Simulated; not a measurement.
System: CdPd3O4.

```
CELL_PARAMETERS angstrom
5.80807 0.00000 0.00000
0.00000 5.80807 0.00000
0.00000 0.00000 5.80807
ATOMIC_POSITIONS crystal
Cd 0.00000 0.00000 0.00000
Cd 0.50000 0.50000 0.50000
Pd 0.25000 0.00000 0.50000
Pd 0.50000 0.75000 0.00000
Pd 0.75000 0.00000 0.50000
Pd 0.50000 0.25000 0.00000
Pd 0.00000 0.50000 0.75000
Pd 0.00000 0.50000 0.25000
O 0.25000 0.25000 0.25000
O 0.25000 0.75000 0.75000
O 0.75000 0.75000 0.25000
O 0.75000 0.25000 0.75000
O 0.75000 0.75000 0.75000
O 0.75000 0.25000 0.25000
O 0.25000 0.25000 0.75000
O 0.25000 0.75000 0.25000
```

Space group Pm-3n.

Level of theory: DFT, PAW plane waves, PBE.

**What can the converged electron localisation function tell about the bonding?**

Pd–O (2.05 Å): the ELF peaks at about 0.80 in the valence shell of O, 0.6 Å from its nucleus, and is about 0.15 at the midpoint: no shared electron pair shows on this line.

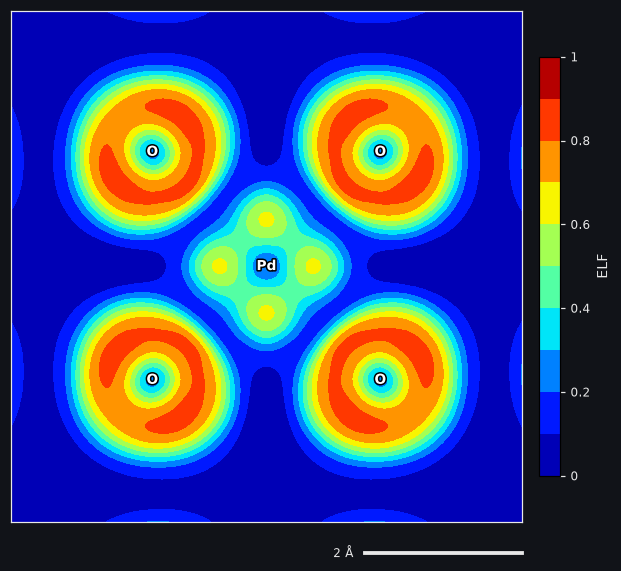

Computed electron localisation function on the (001) plane of the conventional cell. 

Core electrons are frozen (PAW), and the valence fields are smoothed inside the atomic spheres.

Run time: the run behind this (16 atoms in its input) needed 2.3 min of wall time on one thread (processor not recorded). The program was a development build.
